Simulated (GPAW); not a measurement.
# ScGa3 (Pm-3m) in GPAW: further runs, part 2 of 2

GPAW 26.7.0. Earlier steps stand in the parts before.

### 5 Relaxation of cell and atoms, PBEsol+D4

Input file run.py:

```python
from ase.calculators.mixing import SumCalculator
from ase.filters import FrechetCellFilter
from ase.io import read, write
from ase.optimize import FIRE
from dftd4.ase import DFTD4
from gpaw import GPAW, PW, setup_paths

setup_paths.insert(0, '.')

atoms = read('ScGa3.xyz')

calc = GPAW(mode=PW(600),
            xc='PBEsol',
            kpts={'size': (7, 7, 7), 'gamma': True},
            occupations={'name': 'fermi-dirac', 'width': 0.05},
            nbands=22,
            convergence={'density': 1e-05, 'forces': 0.0001},
            maxiter=150,
            txt='gpaw.txt')
atoms.calc = SumCalculator([calc, DFTD4(method='pbesol')])
opt = FIRE(FrechetCellFilter(atoms), trajectory='relax.traj', logfile='-')
done = opt.run(fmax=0.02, steps=100)
calc.write('gs.gpw')
write('result.traj', atoms)
print('Converged:', done)
print('Cell:', atoms.cell.cellpar().round(4))
print('Volume:', round(atoms.get_volume(), 4))
print(atoms.get_scaled_positions().round(5))
```

Input file ScGa3.xyz:

```xyz
4
Lattice="4.0950000000 0.0000000000 0.0000000000 0.0000000000 4.0950000000 0.0000000000 0.0000000000 0.0000000000 4.0950000000" Properties=species:S:1:pos:R:3 pbc="T T T"
Ga     2.0475000000      2.0475000000      0.0000000000
Ga     2.0475000000      0.0000000000      2.0475000000
Ga     0.0000000000      2.0475000000      2.0475000000
Sc     0.0000000000      0.0000000000      0.0000000000
```

Potentials or basis: PAW data sets generated in the run's folder for this functional, pw.

The run is started by

```
$ gpaw-setup -f PBEsol Ga Sc
$ OMP_NUM_THREADS=1 python run.py
```

gpaw.txt:

```text
__  _  _
 | _ |_)|_||  |
 |__||  | ||/\| - 26.7.0

Input parameters:
  mode=PW(ecut=600.0),
  convergence={'density': 1e-05, 'forces': 0.0001},
  kpts=MonkhorstPack(size=(7, 7, 7), gamma=True),
  maxiter=150,
  nbands=22,
  occupations=Occupations(name='fermi-dirac', width=0.05),
  xc=XC(name='PBEsol')

Diagonalizing LCAO Hamiltonian
Converting LCAO to pw mode
    .---------.
   /|         |
  / |         |
 *  |         |
 |Ga|         |
 |  .---------.
 | /  Ga     /
 |/    Ga   /
 Sc--------*

Atoms  # Å, Bohr magnetons
|   | symbol |        x |        y |        z |    initial magnetic moments |
|---|--------|----------|----------|----------|-----------------------------|
| 0 |     Ga | 2.047500 | 2.047500 | 0.000000 | ( 0.0000,  0.0000,  0.0000) |
| 1 |     Ga | 2.047500 | 0.000000 | 2.047500 | ( 0.0000,  0.0000,  0.0000) |
| 2 |     Ga | 0.000000 | 2.047500 | 2.047500 | ( 0.0000,  0.0000,  0.0000) |
| 3 |     Sc | 0.000000 | 0.000000 | 0.000000 | ( 0.0000,  0.0000,  0.0000) |

Unit cell  # Å
| periodic |        x |        y |        z |  lengths |    angles |
|----------|----------|----------|----------|----------|-----------|
|      yes | 4.095000 | 0.000000 | 0.000000 | 4.095000 | 90.000000 |
|      yes | 0.000000 | 4.095000 | 0.000000 | 4.095000 | 90.000000 |
|      yes | 0.000000 | 0.000000 | 4.095000 | 4.095000 | 90.000000 |

Number of symmetries: 48
Symmetry operations  # r_c * U_cc + t_c -> r_c
|    | kind |            matrix            |
|----|------|------------------------------|
|  0 |  E   |  1, 0, 0,  0, 1, 0,  0, 0, 1 |
|  1 |  σ   |  1, 0, 0,  0, 1, 0,  0, 0,-1 |
|  2 |  σ   |  1, 0, 0,  0, 0, 1,  0, 1, 0 |
|  3 |  C4  |  1, 0, 0,  0, 0, 1,  0,-1, 0 |
|  4 |  C4  |  1, 0, 0,  0, 0,-1,  0, 1, 0 |
|  5 |  σ   |  1, 0, 0,  0, 0,-1,  0,-1, 0 |
|  6 |  σ   |  1, 0, 0,  0,-1, 0,  0, 0, 1 |
|  7 |  C2  |  1, 0, 0,  0,-1, 0,  0, 0,-1 |
|  8 |  σ   |  0, 1, 0,  1, 0, 0,  0, 0, 1 |
[... 255 lines left out ...]
Atoms  # Å, Bohr magnetons
|   | symbol |         x |         y |         z |    initial magnetic moments |
|---|--------|-----------|-----------|-----------|-----------------------------|
| 0 |     Ga |  2.044845 |  2.044845 | -0.000000 | ( 0.0000,  0.0000,  0.0000) |
| 1 |     Ga |  2.044845 | -0.000000 |  2.044845 | ( 0.0000,  0.0000,  0.0000) |
| 2 |     Ga | -0.000000 |  2.044845 |  2.044845 | ( 0.0000,  0.0000,  0.0000) |
| 3 |     Sc |  0.000000 |  0.000000 | -0.000000 | ( 0.0000,  0.0000,  0.0000) |

Unit cell  # Å
| periodic |         x |         y |         z |  lengths |    angles |
|----------|-----------|-----------|-----------|----------|-----------|
|      yes |  4.089690 | -0.000000 |  0.000000 | 4.089690 | 90.000000 |
|      yes | -0.000000 |  4.089690 | -0.000000 | 4.089690 | 90.000000 |
|      yes |  0.000000 | -0.000000 |  4.089690 | 4.089690 | 90.000000 |

Number of symmetries: 48
Symmetry operations  # r_c * U_cc + t_c -> r_c
|    | kind |            matrix            |
|----|------|------------------------------|
|  0 |  E   |  1, 0, 0,  0, 1, 0,  0, 0, 1 |
|  1 |  σ   |  1, 0, 0,  0, 1, 0,  0, 0,-1 |
|  2 |  σ   |  1, 0, 0,  0, 0, 1,  0, 1, 0 |
|  3 |  C4  |  1, 0, 0,  0, 0, 1,  0,-1, 0 |
|  4 |  C4  |  1, 0, 0,  0, 0,-1,  0, 1, 0 |
|  5 |  σ   |  1, 0, 0,  0, 0,-1,  0,-1, 0 |
|  6 |  σ   |  1, 0, 0,  0,-1, 0,  0, 0, 1 |
|  7 |  C2  |  1, 0, 0,  0,-1, 0,  0, 0,-1 |
|  8 |  σ   |  0, 1, 0,  1, 0, 0,  0, 0, 1 |
[... 228 lines left out ...]
No gap
No difference between direct/indirect transitions

Stress tensor  # eV/Ang^3
|         x |         y |        z |
[... 1986 lines left out ...]
|---|--------|-----------|----------|----------|-----------------------------|
| 0 |     Ga |  2.002468 | 2.002468 | 0.000000 | ( 0.0000,  0.0000,  0.0000) |
| 1 |     Ga |  2.002468 | 0.000000 | 2.002468 | ( 0.0000,  0.0000,  0.0000) |
| 2 |     Ga | -0.000000 | 2.002468 | 2.002468 | ( 0.0000,  0.0000,  0.0000) |
| 3 |     Sc | -0.000000 | 0.000000 | 0.000000 | ( 0.0000,  0.0000,  0.0000) |

Unit cell  # Å
| periodic |         x |        y |        z |  lengths |    angles |
|----------|-----------|----------|----------|----------|-----------|
|      yes |  4.004936 | 0.000000 | 0.000000 | 4.004936 | 90.000000 |
|      yes | -0.000000 | 4.004936 | 0.000000 | 4.004936 | 90.000000 |
|      yes |  0.000000 | 0.000000 | 4.004936 | 4.004936 | 90.000000 |

Number of symmetries: 48
Symmetry operations  # r_c * U_cc + t_c -> r_c
|    | kind |            matrix            |
|----|------|------------------------------|
|  0 |  E   |  1, 0, 0,  0, 1, 0,  0, 0, 1 |
|  1 |  σ   |  1, 0, 0,  0, 1, 0,  0, 0,-1 |
|  2 |  σ   |  1, 0, 0,  0, 0, 1,  0, 1, 0 |
|  3 |  C4  |  1, 0, 0,  0, 0, 1,  0,-1, 0 |
|  4 |  C4  |  1, 0, 0,  0, 0,-1,  0, 1, 0 |
|  5 |  σ   |  1, 0, 0,  0, 0,-1,  0,-1, 0 |
|  6 |  σ   |  1, 0, 0,  0,-1, 0,  0, 0, 1 |
|  7 |  C2  |  1, 0, 0,  0,-1, 0,  0, 0,-1 |
|  8 |  σ   |  0, 1, 0,  1, 0, 0,  0, 0, 1 |
[... 806 lines left out ...]
Atoms  # Å, Bohr magnetons
|   | symbol |         x |        y |        z |    initial magnetic moments |
|---|--------|-----------|----------|----------|-----------------------------|
| 0 |     Ga |  2.003132 | 2.003132 | 0.000000 | ( 0.0000,  0.0000,  0.0000) |
| 1 |     Ga |  2.003132 | 0.000000 | 2.003132 | ( 0.0000,  0.0000,  0.0000) |
| 2 |     Ga | -0.000000 | 2.003132 | 2.003132 | ( 0.0000,  0.0000,  0.0000) |
| 3 |     Sc | -0.000000 | 0.000000 | 0.000000 | ( 0.0000,  0.0000,  0.0000) |

Unit cell  # Å
| periodic |         x |        y |        z |  lengths |    angles |
|----------|-----------|----------|----------|----------|-----------|
|      yes |  4.006263 | 0.000000 | 0.000000 | 4.006263 | 90.000000 |
|      yes | -0.000000 | 4.006263 | 0.000000 | 4.006263 | 90.000000 |
|      yes |  0.000000 | 0.000000 | 4.006263 | 4.006263 | 90.000000 |

Number of symmetries: 48
Symmetry operations  # r_c * U_cc + t_c -> r_c
|    | kind |            matrix            |
|----|------|------------------------------|
|  0 |  E   |  1, 0, 0,  0, 1, 0,  0, 0, 1 |
|  1 |  σ   |  1, 0, 0,  0, 1, 0,  0, 0,-1 |
|  2 |  σ   |  1, 0, 0,  0, 0, 1,  0, 1, 0 |
|  3 |  C4  |  1, 0, 0,  0, 0, 1,  0,-1, 0 |
|  4 |  C4  |  1, 0, 0,  0, 0,-1,  0, 1, 0 |
|  5 |  σ   |  1, 0, 0,  0, 0,-1,  0,-1, 0 |
|  6 |  σ   |  1, 0, 0,  0,-1, 0,  0, 0, 1 |
|  7 |  C2  |  1, 0, 0,  0,-1, 0,  0, 0,-1 |
|  8 |  σ   |  0, 1, 0,  1, 0, 0,  0, 0, 1 |
[... 451 lines left out ...]
SCF iterations
|iter     | |      energy | eigst |  dens |force |
|---------|-|-------------|-------|-------|------|
|iter:   1| |  -17.239766 | -4.22 |       |      |
|iter:   2| |  -17.239765 | -6.43 | -3.61 |      |
|iter:   3| |  -17.239760c| -6.75 | -3.65 |      |
|iter:   4| |  -17.239759c| -7.31 | -4.10 |      |
|iter:   5| |  -17.239760c| -8.34c| -4.95 |      |
|iter:   6| |  -17.239760c| -9.30c| -4.97 |      |
|iter:   7| |  -17.239760c| -9.31c| -5.76c|      |
|iter:   8| |  -17.239760c|-10.19c| -6.36c|-26.71c|

Converged in 8 steps
Energy contributions relative to reference atoms: (reference = -179297.401808)

Energy contributions:
  Kinetic:          46.567856
  Coulomb:         -35.823004
  Zero:              0.161190
  External:          0.000000
  Xc:              -28.136300
  Entropy:          -0.019002
  Spinorbit:         0.000000
  ----------------------------
  Free energy:     -17.249261
  Extrapolated:    -17.239760
[... 31 lines left out ...]
Stress tensor  # eV/Ang^3
|         x |         y |         z |
|-----------|-----------|-----------|
| -0.018360 | -0.000000 |  0.000000 |
| -0.000000 | -0.018360 |  0.000000 |
|  0.000000 |  0.000000 | -0.018360 |

Forces  # eV/Ang
|       x |        y |        z |
|---------|----------|----------|
| 0.00000 |  0.00000 |  0.00000 |  # Ga   0
| 0.00000 | -0.00000 |  0.00000 |  # Ga   1
| 0.00000 |  0.00000 | -0.00000 |  # Ga   2
| 0.00000 |  0.00000 |  0.00000 |  # Sc   3

Interpolating wave functions to new cell
[... 207 lines left out ...]
SCF iterations
|iter     | |      energy | eigst |  dens |force |
|---------|-|-------------|-------|-------|------|
|iter:   1| |  -17.240365 | -4.08 |       |      |
|iter:   2| |  -17.240364 | -6.28 | -3.53 |      |
|iter:   3| |  -17.240357c| -6.59 | -3.56 |      |
|iter:   4| |  -17.240356c| -7.15 | -4.02 |      |
|iter:   5| |  -17.240356c| -8.18c| -4.87 |      |
|iter:   6| |  -17.240356c| -9.13c| -4.89 |      |
|iter:   7| |  -17.240356c| -9.15c| -5.68c|      |
|iter:   8| |  -17.240356c|-10.02c| -6.28c|-27.06c|

Converged in 8 steps
Energy contributions relative to reference atoms: (reference = -179297.401808)

Energy contributions:
  Kinetic:          46.446366
  Coulomb:         -35.726169
  Zero:              0.161142
  External:          0.000000
  Xc:              -28.112175
  Entropy:          -0.019040
  Spinorbit:         0.000000
  ----------------------------
  Free energy:     -17.249876
  Extrapolated:    -17.240356
[... 38 lines left out ...]
Forces  # eV/Ang
|        x |        y |        z |
|----------|----------|----------|
|  0.00000 |  0.00000 |  0.00000 |  # Ga   0
|  0.00000 |  0.00000 |  0.00000 |  # Ga   1
|  0.00000 | -0.00000 | -0.00000 |  # Ga   2
| -0.00000 |  0.00000 |  0.00000 |  # Sc   3

# Writing to gs.gpw (mode='')
```

It took 4 min on 1 thread of Arm Neoverse V1, shared host; peak memory 0.31 GiB.

Results:

```yaml
Free_energy: -18.4280 eV
Relaxed_volume: 16.09 Å³/atom
Relaxed_cell: a = 4.008 Å, b = 4.008 Å, c = 4.008 Å, α = 90.00°, β = 90.00°, γ = 90.00°
Space_group_after_relaxing_to_0.05_Å: Pm-3m (No. 221)
Energy_gained_by_relaxing: 17.8 meV/atom
Ionic_steps: 15
Pressure_after_relaxing: 0.2 GPa
Band_gap_on_the_k_mesh: none (metal or under the smearing width)
Dispersion_energy_per_atom: -0.295 eV
```

Step by step:
```tsv
step	energy change (eV)	largest force (eV/Å)	pressure (GPa)	volume (Å³)
1	0.0000	0.0000	-4.84	68.67
2	-0.0080	0.0000	-4.60	68.40
3	-0.0224	0.0000	-4.10	67.89
4	-0.0400	0.0000	-3.35	67.15
5	-0.0567	0.0000	-2.34	66.26
6	-0.0681	0.0000	-1.07	65.25
7	-0.0711	0.0000	0.38	64.21
8	-0.0711	0.0000	0.37	64.21
9	-0.0711	0.0000	0.36	64.22
10	-0.0711	0.0000	0.34	64.24
11	-0.0711	0.0000	0.32	64.25
12	-0.0712	0.0000	0.28	64.28
13	-0.0712	0.0000	0.25	64.30
14	-0.0712	0.0000	0.21	64.33
15	-0.0712	0.0000	0.16	64.36
```

Final structure:
```xyz
4
Lattice="4.0075 0.0000 0.0000 0.0000 4.0075 0.0000 0.0000 0.0000 4.0075" Properties=species:S:1:pos:R:3 pbc="T T T"
Ga    2.0038    2.0038    0.0000
Ga    2.0038    0.0000    2.0038
Ga    0.0000    2.0038    2.0038
Sc    0.0000    0.0000    0.0000
```

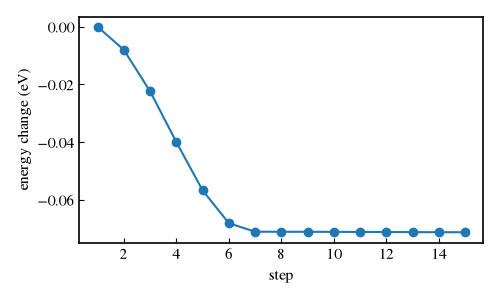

Energy along the run.

Caveat: later steps reuse the first step's grids; pairwise dispersion overbinds metals, which lowers pressure and volume.

### 6 Relaxation of cell and atoms, RPBE+D3(BJ)

Input file run.py:

```python
from ase.calculators.mixing import SumCalculator
from ase.filters import FrechetCellFilter
from ase.io import read, write
from ase.optimize import LBFGS
from dftd3.ase import DFTD3
from gpaw import GPAW, PW

atoms = read('ScGa3.xyz')

calc = GPAW(mode=PW(600),
            xc='RPBE',
            kpts={'size': (7, 7, 7), 'gamma': True},
            occupations={'name': 'fermi-dirac', 'width': 0.05},
            nbands=22,
            convergence={'density': 1e-05, 'forces': 0.0001},
            maxiter=150,
            txt='gpaw.txt')
atoms.calc = SumCalculator([calc, DFTD3(method='rpbe', damping='d3bj')])
opt = LBFGS(FrechetCellFilter(atoms), trajectory='relax.traj', logfile='-')
done = opt.run(fmax=0.02, steps=60)
calc.write('gs.gpw')
write('result.traj', atoms)
print('Converged:', done)
print('Cell:', atoms.cell.cellpar().round(4))
print('Volume:', round(atoms.get_volume(), 4))
print(atoms.get_scaled_positions().round(5))
```

ScGa3.xyz is that of step 5.

Potentials or basis: the program's PAW data sets (release 1.2.1) made for this functional, pw.

The run is started by

```
$ OMP_NUM_THREADS=1 python run.py
```

Run time: 91 s. Hardware: 1 thread of Arm Neoverse V1, shared host; peak memory 0.22 GiB.

The run converged. Its results:

- Free energy: -23.9405 eV
- Relaxed volume: 13.87 Å³/atom
- Relaxed cell: a = 3.814 Å, b = 3.814 Å, c = 3.814 Å, α = 90.00°, β = 90.00°, γ = 90.00°
- Space group after relaxing (to 0.05 Å): Pm-3m (No. 221)
- Energy gained by relaxing: 252.2 meV/atom
- Ionic steps: 5
- Pressure after relaxing: -0.1 GPa
- Band gap on the k mesh: none (metal or under the smearing width)
- Dispersion energy per atom: -2.834 eV

The path:
```csv
step,energy change (eV),largest force (eV/Å),pressure (GPa),volume (Å³)
1,0.0000,0.0000,-20.03,68.67
2,-0.1909,0.0000,-18.87,67.11
3,-0.9662,0.0000,-5.51,57.76
4,-1.0066,0.0000,1.51,54.92
5,-1.0090,0.0000,-0.11,55.50
```

Final structure:
```xyz
4
Lattice="3.8144 0.0000 0.0000 0.0000 3.8144 0.0000 0.0000 0.0000 3.8144" Properties=species:S:1:pos:R:3 pbc="T T T"
Ga    1.9072    1.9072    0.0000
Ga    1.9072    0.0000    1.9072
Ga    0.0000    1.9072    1.9072
Sc    0.0000    0.0000    0.0000
```

Levels at points of the mesh, in eV from the Fermi level:
| k point | band 7 | band 8 | band 9 | band 10 | band 11 | band 12 | band 13 | band 14 |
| --- | --- | --- | --- | --- | --- | --- | --- | --- |
| (0.00, 0.00, 0.00) | -3.26 | -2.39 | -2.39 | -2.39 | 2.10 | 2.10 | 2.10 | 3.55 |

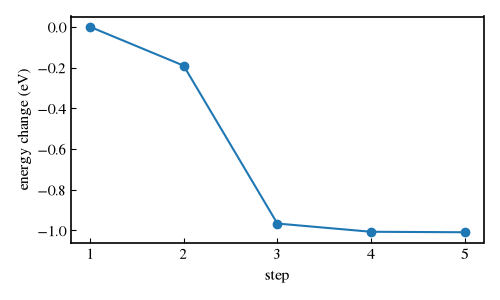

Energy along the run.

Caveat: later steps reuse the first step's grids; the volume moved by over 15 % at a fixed basis, so the end points are rough; the volume moved by -19 % from the deposited cell, more than functionals usually miss; pairwise dispersion overbinds metals, which lowers pressure and volume.

### 7 Overview

| task | level | potentials or basis | cell | smearing | optimizer | fmax | max steps | convergence | gap on the mesh (eV) | pressure (GPa) | relaxed volume (Å³/atom) |
| --- | --- | --- | --- | --- | --- | --- | --- | --- | --- | --- | --- |
| single point | PBE | GPAW PAW data sets (gpaw-data 1.2.1), pw | as given | gaussian 0.011 eV | - | - | - | - | none | 1.0 | - |
| relaxation of cell and atoms | PBE | GPAW PAW data sets (gpaw-data 1.2.1), pw | relaxed | fermi-dirac 0.05 eV | BFGS | 0.05 eV/Å | 100 | density=1e-05 forces=0.0001 | none | 0.0 | 17.52 |
| single point | PBE | GPAW PAW data sets (gpaw-data 1.2.1), pw | as given | gaussian 0.026 eV | - | - | - | - | none | 1.2 | - |
| relaxation of cell and atoms | PBEsol+D4 | PAW data sets generated in the run's folder for this functional, pw | relaxed | fermi-dirac 0.05 eV | FIRE | 0.02 eV/Å | 100 | density=1e-05 forces=0.0001 | none | 0.2 | 16.09 |
| relaxation of cell and atoms | RPBE+D3(BJ) | the program's PAW data sets (release 1.2.1) made for this functional, pw | relaxed | fermi-dirac 0.05 eV | LBFGS | 0.02 eV/Å | 60 | density=1e-05 forces=0.0001 | none | -0.1 | 13.87 |

Alike in all rows: no spin polarisation; k mesh 7 × 7 × 7; cutoff (eV) 600.

Caveats: later steps reuse the first step's grids (some runs); pairwise dispersion overbinds metals, which lowers pressure and volume (some runs); the volume moved by over 15 % at a fixed basis, so the end points are rough (some runs); the volume moved by -19 % from the deposited cell, more than functionals usually miss (some runs).

Total energies depend on the potentials used, so only differences within one code and one set of settings carry meaning.
